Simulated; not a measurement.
Ti: several calculations on one system

**1. Scan**

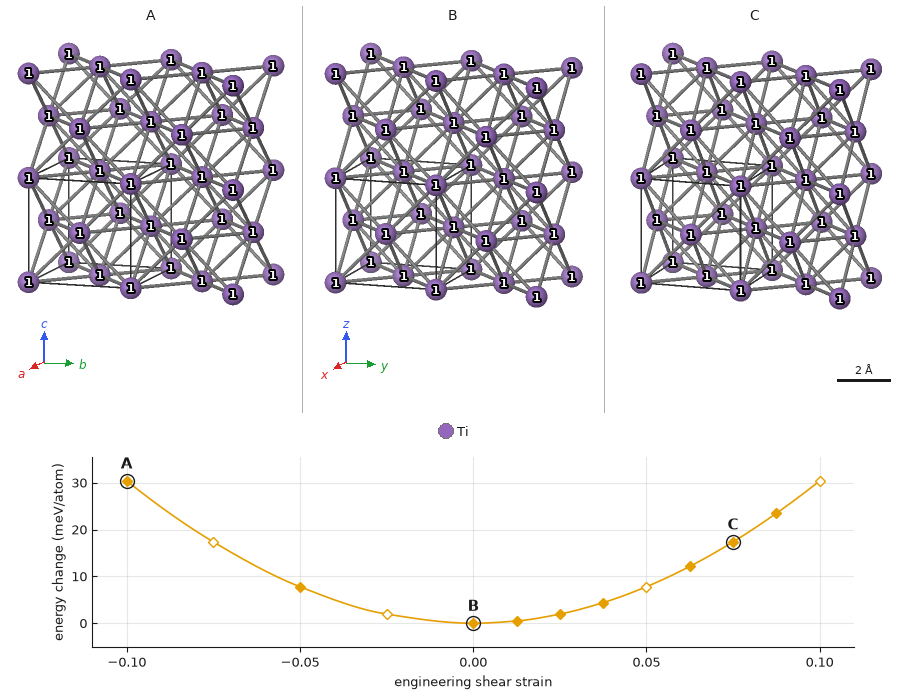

A scan of crystalline Ti (Fm-3m): the cell is strained in shear in the xy plane, with the atoms kept at their fractional coordinates. x, y and z are the Cartesian axes of the input. The lettered frames are marked on the plot. Hollow markers are points alike by symmetry, not computed again. The picture is a ball-and-stick view of the conventional cell (4 times the calculation's cell), repeated 1 × 2 × 2 with one cell outlined, seen slightly off an axis. Lengths and directions refer to the drawn axes.

Theory: DFT PBEsol, scalar-relativistic, plane waves, PAW. (plane-wave cutoff 420 eV; k-point mesh 20 × 20 × 20; occupations gaussian; smearing width 0.15 eV; no spin polarisation). Energies (free energies at the smearing named) are counted from the cell as listed in its source, which wasn't relaxed.

**Read off the main features of the energy profile.**

Of the computed points the lowest is at the strain 0.00, 0.0 meV/atom. At the ends of the scan the energy is 30.4 meV/atom (−0.10) and 30.4 meV/atom (0.10). The curvature at zero strain, (1/V) d²E/dε², is about 60 GPa; it is C₆₆ with clamped ions. The distortion takes the space group from Fm-3m to Immm. At the strain −0.10 the cell of the drawing goes a 4.060 → 4.065 Å, b 4.060 → 4.065 Å, γ 90.0° → 95.7°.

**2. Scan**

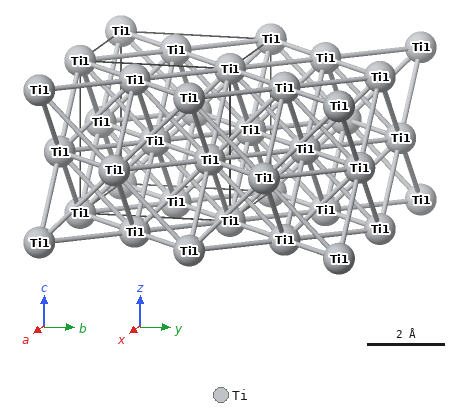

A crystal of Ti (Fm-3m): the cell is strained equally along x and y and separately along z, with the atoms kept at their fractional coordinates. x, y and z are the Cartesian axes of the input. The picture shows the reference cell. A ball-and-stick model of the conventional cell (4 times the calculation's cell), repeated 2 × 2 × 1 with one cell outlined, seen slightly off an axis. Lengths and directions refer to the drawn axes.

The calculation used DFT PBEsol, scalar-relativistic, plane waves, PAW. Settings: plane-wave cutoff 420 eV; k-point mesh 20 × 20 × 20; occupations gaussian; smearing width 0.15 eV; no spin polarisation. Energies (free energies at the smearing named) are counted from the cell as listed in its source, which wasn't relaxed.

```
Ti
1.0
     0.00000    2.03000    2.03000
     2.03000    0.00000    2.03000
     2.03000    2.03000    0.00000
Ti
1
Direct
  0.00000 0.00000 0.00000
```

> What energies does the calculation give on a grid with rows −0.050, −0.025, 0.000, 0.025, 0.050 and columns −0.050, −0.025, 0.000, 0.025, 0.050 (strain along x and y; strain along z)?

Rows: strain along x and y; columns: strain along z; values in meV/atom.

|  | −0.050 | −0.025 | 0.000 | 0.025 | 0.050 |
| --- | --- | --- | --- | --- | --- |
| −0.050 | 146.0 | 99.8 | 65.2 | 41.0 | 26.1 |
| −0.025 | 62.3 | 33.2 | 14.8 | 6.2 | 6.3 |
| 0.000 | 17.4 | 3.9 | 0.0 | 5.1 | 18.2 |
| 0.025 | 6.6 | 7.1 | 16.4 | 33.7 | 58.3 |
| 0.050 | 25.2 | 38.7 | 59.8 | 88.1 | 122.8 |

In pairs of (strain along x and y; strain along z): the lowest computed point lies at (0.000, 0.000) (0.0 meV/atom), the highest at (−0.050, −0.050) (146.0 meV/atom). The valley is tilted: raising the in-plane strain is made harder by raising the strain along z. Over the ranges scanned the energy rises more along the first axis, the in-plane strain. The pressure runs from −13.1 GPa at (0.050, 0.050) to 22.3 GPa at (−0.050, −0.050).

**3. Energy map**

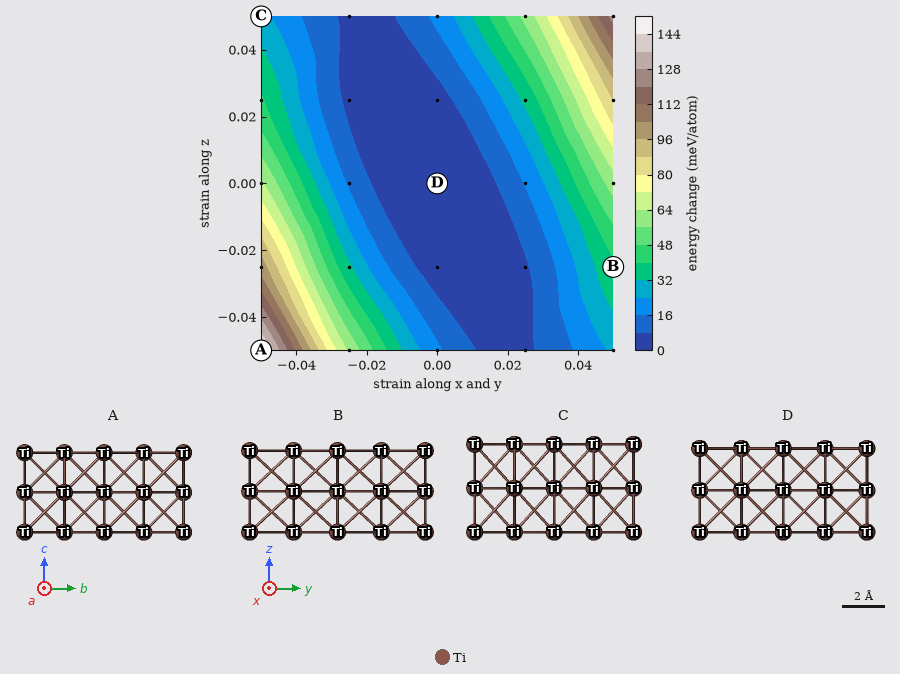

Energy scan for a crystal of Ti (Fm-3m), in which the cell is strained equally along x and y and separately along z, with the atoms kept at their fractional coordinates. x, y and z are the Cartesian axes of the input. The map is interpolated between the computed points (dots). The lettered frames are marked on it. The picture is a ball-and-stick view of the conventional cell (4 times the calculation's cell), repeated 2 × 2 × 1 with one cell outlined, seen along the a axis. Lengths and directions refer to the drawn axes.

Computed with DFT PBEsol, scalar-relativistic, plane waves, PAW. Settings: plane-wave cutoff 420 eV; k-point mesh 20 × 20 × 20; occupations gaussian; smearing width 0.15 eV; no spin polarisation. Energies (free energies at the smearing named) are counted from the cell as listed in its source, which wasn't relaxed.

Q: Where is the lowest point of the map, and what else does it tell?

A: In pairs of (strain along x and y; strain along z): the lowest computed point lies at (0.000, 0.000) (0.0 meV/atom), the highest at (−0.050, −0.050) (146.0 meV/atom). The valley is tilted: raising the in-plane strain is made harder by raising the strain along z. Over the ranges scanned the energy rises more along the first axis, the in-plane strain. The pressure runs from −13.1 GPa at (0.050, 0.050) to 22.3 GPa at (−0.050, −0.050). The frames lie at A (−0.050, −0.050): 146.0 meV/atom, B (0.050, −0.025): 38.7 meV/atom, C (−0.050, 0.050): 26.1 meV/atom, D (0.000, 0.000): 0.0 meV/atom.

The computed points:

Rows: strain along x and y; columns: strain along z; values in meV/atom.

```tsv
	−0.050	−0.025	0.000	0.025	0.050
−0.050	146.0	99.8	65.2	41.0	26.1
−0.025	62.3	33.2	14.8	6.2	6.3
0.000	17.4	3.9	0.0	5.1	18.2
0.025	6.6	7.1	16.4	33.7	58.3
0.050	25.2	38.7	59.8	88.1	122.8
```

Timing: 33 of the runs behind this (PBEsol single point) took 1.4 to 10 s of wall time each (median 4 s), on one thread of Arm Neoverse V1 or Intel Xeon Platinum 8488C (Sapphire Rapids). Launch command: `dft run input.yaml --threads 1 --pin off --max-ram 2560MiB --backend cpu --events-out ev --progress --plain --runs-dir out`. The hosts were shared, so the times are rough. The program was a development build.
